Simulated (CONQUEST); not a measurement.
## Geometry relaxation of ZrSeS (part 1 of 2)

- system: ZrSeS (P1, 6 atoms in the cell)
- method: Kohn-Sham DFT of a periodic cell, LDA, PseudoDojo NC LDA, no spin polarisation (CONQUEST 1.3)

The structure derives from a Materials Project entry. It belongs to a series of runs on one base structure; here: atoms moved at random by about 0.02 A.

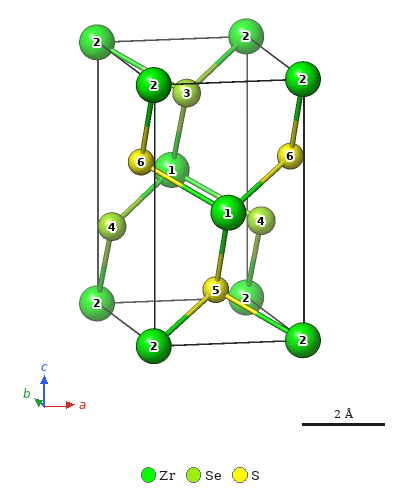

Fig. 1: The starting structure (ball-and-stick view of the cell of the calculation, seen slightly off an axis; atoms are numbered from 1 in the order of the input).

**The input**
```
IO.Title ZrSeS
IO.Coordinates coords.dat
IO.FractionalAtomicCoords T
IO.Iprint 2
IO.Iprint_init 1
General.NumberOfSpecies 3
General.PseudopotentialType hamann
General.DistanceUnits A
AtomMove.TypeOfRun sqnm
AtomMove.FullStress T
Grid.GridCutoff 100
DM.SolutionMethod diagon
Diag.MPMesh T
Diag.GammaCentred T
Diag.MPMeshX 4
Diag.MPMeshY 3
Diag.MPMeshZ 3
Diag.kT 0.00183747
minE.SCTolerance 1e-7
Diag.SmearingType 1
Diag.MPOrder 1
SC.MaxIters 100
IO.AtomChargeOutput T
AtomMove.NumSteps 30
AtomMove.WriteExtXYZ T
AtomMove.OutputFreq 1
AtomMove.WriteXSF F
IO.Iprint_SC 1
IO.Iprint_DM 1
AtomMove.MaxForceTol 1e-3
%block ChemicalSpeciesLabel
1 91.220 Zr
2 78.960 Se
3 32.070 S
%endblock
```

Hardware: 1 thread of Intel Xeon @ 2.50GHz (Skylake/Cascade Lake), 16 GiB of memory available, shared host.

Command:
```bash
OMP_NUM_THREADS=1 Conquest
```

**Log**
```
Simulation cell dimensions:     3.7500 A  x     6.2348 A  x     6.4952 A

      Atomic coordinates (A )
         Atom         X         Y         Z  Species
            1    3.5233    0.1229    6.1176        1
            2    7.0665    0.1229   12.2547        1
            3    3.5401    8.8633   10.2482        2
            4    7.0833    8.8633    4.1111        2
            5    3.5239    2.7377    2.0537        3
            6    7.0672    2.7377    8.1908        3

         Monkhorst-Pack mesh:   4 x   3 x   3 gamma-centred
        This calculation includes non-local pseudopotentials,
         with a maximum core radius of      8.21534024

    Job title: ZrSeS
    Job to be run: SQNM atomic relaxation

    Ground state search:
      Support functions represented with PAO basis
      1:1 PAO to SF mapping
      Non-spin-polarised electrons
      Solving for the K matrix using diagonalisation
      Using order  1 Methfessel-Paxton smearing

    Integration grid size:     32 x   60 x   60

    Integration grid spacing:  0.117 A  x 0.104 A  x 0.108 A

    Number of species:  3
    --------------------------------------------------------
    |   #  mass (au)  Charge (e)  SF Rad (A )  NSF  Label  |
    --------------------------------------------------------
    |   1     91.220      12.000        4.570   19  Zr     |
    |   2     78.960      16.000        3.516   18  Se     |
    |   3     32.070       6.000        3.398   13  S      |
    --------------------------------------------------------
          SCF tolerance:                 0.00000010
          SCF iterations:               100

    LibXC version:  6. 2. 2
    Using the LDA functional Slater exchange
    Using the LDA functional Perdew & Wang
    Minimum blocs/proc is     1800. Maximum blocs/proc is     1800
    set_atom_dens: In set_atomic_density, electrons :      68.000000000000

    Screened ion int: energy:    -274.339996462592 Ha

    sqnm: starting SQNM atomic relaxation
    sqnm: Tolerance:   0.0010 Ha/A  Maximum steps:   30
          Harris-Foulkes Energy            :      -366.142974365431598 Ha
          Free Energy (E-TS)               :      -366.142965688016659 Ha
          Harris-Foulkes Energy            :      -366.125606517128801 Ha
          Free Energy (E-TS)               :      -366.125603405532445 Ha
          Harris-Foulkes Energy            :      -366.102106010006992 Ha
          Free Energy (E-TS)               :      -366.102098526865973 Ha
          Harris-Foulkes Energy            :      -366.094650201844331 Ha
          Free Energy (E-TS)               :      -366.094642221061633 Ha
          Harris-Foulkes Energy            :      -366.094203440701278 Ha
          Free Energy (E-TS)               :      -366.094195631545460 Ha
          Harris-Foulkes Energy            :      -366.094042413722434 Ha
          Free Energy (E-TS)               :      -366.094034604361696 Ha
          Harris-Foulkes Energy            :      -366.094039027062990 Ha
          Free Energy (E-TS)               :      -366.094031211788717 Ha
          Harris-Foulkes Energy            :      -366.094038902588522 Ha
          Free Energy (E-TS)               :      -366.094031088193447 Ha
          Harris-Foulkes Energy            :      -366.094038929469605 Ha
          Free Energy (E-TS)               :      -366.094031113735127 Ha
          Harris-Foulkes Energy            :      -366.094038719393325 Ha
          Free Energy (E-TS)               :      -366.094030905239663 Ha
          Harris-Foulkes Energy            :      -366.094038328047475 Ha
          Free Energy (E-TS)               :      -366.094030515837801 Ha
      PulayMixSC: Reached SCF tolerance of  0.82169E-07 after     11 iterations
      | Number of electrons      =        68.000072
      | GS Energy with kT -> 0   =      -366.094033119907692 Ha
      | Free Energy as E-TS      =      -366.094030515837801 Ha
      |* Harris-Foulkes energy   =      -366.094038328047475 Ha
      |* DFT total energy        =      -366.094038327557314 Ha

      force: Forces on atoms (Ha/A )
      force:  Atom   X              Y              Z
      force:     1  -0.0004108695   0.0048709207  -0.0003878033
      force:     2  -0.0004108695   0.0048709207  -0.0003878033
      force:     3  -0.0009123158   0.0002852891  -0.0003263596
      force:     4  -0.0009123158   0.0002852891  -0.0003263596
      force:     5   0.0010957901  -0.0054494744   0.0009455219
      force:     6   0.0010957901  -0.0054494744   0.0009455219

      force: Maximum force :        0.00544947(Ha/A ) on atom         5 in y direction
      force: Force Residual:        0.00435342 Ha/A
      force: Total stress:          3.88501217    -0.18251839    -0.06137469 GPa
                            -0.18251839     2.45873634    -0.10759029
                            -0.06137469    -0.10759029     4.78798782
      force: Average pressure:     -3.71057878 GPa

      get_E_and_F: Change in energy during last step of electronic optimisation:  0.39135E-06

    GeomOpt - Iter:    0 MaxF:   0.00544947 Ha/A  E:    -366.09403833 Ha dE:     0.00000000 Ha

      back_lm: Initial energy is      -366.094038 Ha
          Harris-Foulkes Energy            :      -366.094068686820890 Ha
          Free Energy (E-TS)               :      -366.094060837721884 Ha
          Harris-Foulkes Energy            :      -366.094068255008551 Ha
          Free Energy (E-TS)               :      -366.094060399679847 Ha
          Harris-Foulkes Energy            :      -366.094068507284533 Ha
          Free Energy (E-TS)               :      -366.094060651315544 Ha
          Harris-Foulkes Energy            :      -366.094067936086788 Ha
          Free Energy (E-TS)               :      -366.094060082454632 Ha
          Harris-Foulkes Energy            :      -366.094068094848126 Ha
          Free Energy (E-TS)               :      -366.094060240492240 Ha
          Harris-Foulkes Energy            :      -366.094067919917052 Ha
          Free Energy (E-TS)               :      -366.094060066323834 Ha
      PulayMixSC: Reached SCF tolerance of  0.61098E-07 after      6 iterations
      | Number of electrons      =        68.000069
      | GS Energy with kT -> 0   =      -366.094062684188259 Ha
      | Free Energy as E-TS      =      -366.094060066323834 Ha
      |* Harris-Foulkes energy   =      -366.094067919917052 Ha
      |* DFT total energy        =      -366.094067919724239 Ha
      get_E_and_F: Change in energy during last step of electronic optimisation:  0.17493E-06

      force: Forces on atoms (Ha/A )
      force:  Atom   X              Y              Z
      force:     1  -0.0003599888   0.0038974695  -0.0002147808
      force:     2  -0.0003599888   0.0038974695  -0.0002147808
      force:     3  -0.0008498267   0.0004943650  -0.0002609247
      force:     4  -0.0008498267   0.0004943650  -0.0002609247
      force:     5   0.0010255165  -0.0047278856   0.0008831447
      force:     6   0.0010255165  -0.0047278856   0.0008831447

      force: Maximum force :        0.00472789(Ha/A ) on atom         6 in y direction
      force: Force Residual:        0.00367810 Ha/A
      force: Total stress:          3.85435096    -0.17162017    -0.06095464 GPa
                            -0.17162017     2.41873728    -0.08551716
                            -0.06095464    -0.08551716     4.73881352
      force: Average pressure:     -3.67063392 GPa

      back_lm: Exit after    1 iterations with energy      -366.094068 Ha

      Simulation cell dimensions:     3.7500 A  x     6.2348 A  x     6.4952 A

      Atomic coordinates (A )
         Atom         X         Y         Z  Species
            1    3.5230    0.1255    6.1174        1
            2    7.0663    0.1255   12.2545        1
            3    3.5396    8.8635   10.2481        2
            4    7.0829    8.8635    4.1110        2
            5    3.5245    2.7348    2.0542        3
            6    7.0677    2.7348    8.1913        3
    sqnm: search direction has magnitude          0.00148890

    GeomOpt - Iter:    1 MaxF:   0.00472789 Ha/A  E:    -366.09406792 Ha dE:    -0.00002959 Ha

    Force Residual:              0.00367810 Ha/A
    Maximum force:               0.00472789 Ha/A
    Force tolerance:             0.00188973 Ha/A
    Energy change:              -0.00002959 Ha
      single_step: initial energy is      -366.094068 Ha
          Harris-Foulkes Energy            :      -366.094084567549999 Ha
          Free Energy (E-TS)               :      -366.094076690231873 Ha
          Harris-Foulkes Energy            :      -366.094084916071552 Ha
          Free Energy (E-TS)               :      -366.094077031252823 Ha
          Harris-Foulkes Energy            :      -366.094084916822396 Ha
          Free Energy (E-TS)               :      -366.094077033123483 Ha
          Harris-Foulkes Energy            :      -366.094084352377990 Ha
          Free Energy (E-TS)               :      -366.094076471215772 Ha
          Harris-Foulkes Energy            :      -366.094084787408917 Ha
          Free Energy (E-TS)               :      -366.094076904009285 Ha
          Harris-Foulkes Energy            :      -366.094084388504541 Ha
          Free Energy (E-TS)               :      -366.094076507075215 Ha
      PulayMixSC: Reached SCF tolerance of  0.40031E-07 after      6 iterations
      | Number of electrons      =        68.000069
      | GS Energy with kT -> 0   =      -366.094079134218362 Ha
      | Free Energy as E-TS      =      -366.094076507075215 Ha
      |* Harris-Foulkes energy   =      -366.094084388504541 Ha
      |* DFT total energy        =      -366.094084388421777 Ha
      get_E_and_F: Change in energy during last step of electronic optimisation:  0.39890E-06

      force: Forces on atoms (Ha/A )
      force:  Atom   X              Y              Z
      force:     1  -0.0003421992   0.0033821705  -0.0001886648
      force:     2  -0.0003421992   0.0033821705  -0.0001886648
      force:     3  -0.0007554519   0.0005453276  -0.0001897065
      force:     4  -0.0007554519   0.0005453276  -0.0001897065
      force:     5   0.0009624248  -0.0042173685   0.0007860209
      force:     6   0.0009624248  -0.0042173685   0.0007860209

      force: Maximum force :        0.00421737(Ha/A ) on atom         5 in y direction
      force: Force Residual:        0.00325710 Ha/A
      force: Total stress:          3.82778844    -0.15388994    -0.06387332 GPa
                            -0.15388994     2.37810255    -0.06807023
                            -0.06387332    -0.06807023     4.70018895
      force: Average pressure:     -3.63535998 GPa

      Simulation cell dimensions:     3.7500 A  x     6.2348 A  x     6.4952 A

      Atomic coordinates (A )
         Atom         X         Y         Z  Species
            1    3.5229    0.1270    6.1173        1
            2    7.0661    0.1270   12.2544        1
            3    3.5392    8.8637   10.2480        2
            4    7.0825    8.8637    4.1109        2
            5    3.5249    2.7328    2.0545        3
            6    7.0682    2.7328    8.1916        3
    sqnm: search direction has magnitude          0.01144206

    GeomOpt - Iter:    2 MaxF:   0.00421737 Ha/A  E:    -366.09408439 Ha dE:    -0.00001647 Ha
```
